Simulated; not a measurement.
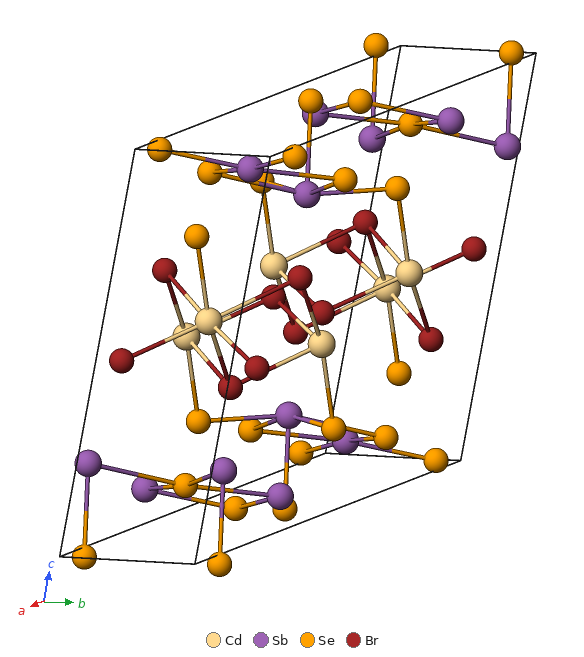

Drawn in the ball-and-stick manner and seen slightly off an axis. Atoms at the boundary of the conventional unit cell (the box) are drawn once for each face, edge or corner they touch.

CdSb2Se3Br2, space group C2/m (No. 12), a = 21.121 Å, b = 4.029 Å, c = 12.228 Å, α = 90.00°, β = 119.32°, γ = 90.00°. The initial geometry was a structure listed in the Materials Project. Earlier steps of the study may have refined or changed the cell and positions. An electronic-structure calculation with the program was run on it.

This one geometry was computed with an electronic-structure code (DFT, plane waves, PAW) at five levels of theory: HSE06, PBE0, r2SCAN, PBE and PBE with spin-orbit coupling.

Which level gives the highest pressure at this volume, and what does that say about its equilibrium volume?

Answer. Highest: PBE (2.1 GPa) and PBE with spin-orbit coupling (2.2 GPa), which points to the largest equilibrium volume. Lowest, with the smallest volume: HSE06 (0.5 GPa), PBE0 (0.4 GPa) and r2SCAN (0.9 GPa). Levels within 0.5 GPa of each other can't be told apart.

How does the band gap change with the level of theory?

Answer. PBE with spin-orbit coupling: a gap of 1.02 eV, indirect; PBE: a gap of 1.10 eV, indirect; r2SCAN: a gap of 1.34 eV, indirect; HSE06: a gap of 1.65 eV, indirect; PBE0: a gap of 2.26 eV, indirect.

Collect the results in a table.

Answer.
| level | cutoff (eV) | k-mesh of the run's cell | gap (eV) | pressure (GPa) |
| --- | --- | --- | --- | --- |
| HSE06 | 420 | 4×4×2 | 1.65 | 0.5 |
| PBE0 | 420 | 4×4×2 | 2.26 | 0.4 |
| r2SCAN | 500 | 6×6×4 | 1.34 | 0.9 |
| PBE | 420 | 6×6×4 | 1.10 | 2.1 |
| PBE with spin-orbit coupling | 420 | 6×6×4 | 1.02 | 2.2 |

Gaps are taken on the k-mesh, the band path or extra points of each run.

Run times: 5 timed runs behind this (inputs of 16 atoms) took 17 s to 6.4 min of wall time each (median 20 s), on one NVIDIA H100 GPU, with 2 threads of AMD EPYC 7R13 (Zen 3). Of these: r2SCAN single point, 17 s; PBE band structure, 19 s; HSE06 single point, 6 min; PBE0 single point, 6.4 min. The times give a sense of scale, and aren't a controlled comparison. The hosts were shared, so the times are rough. The program was a development build.
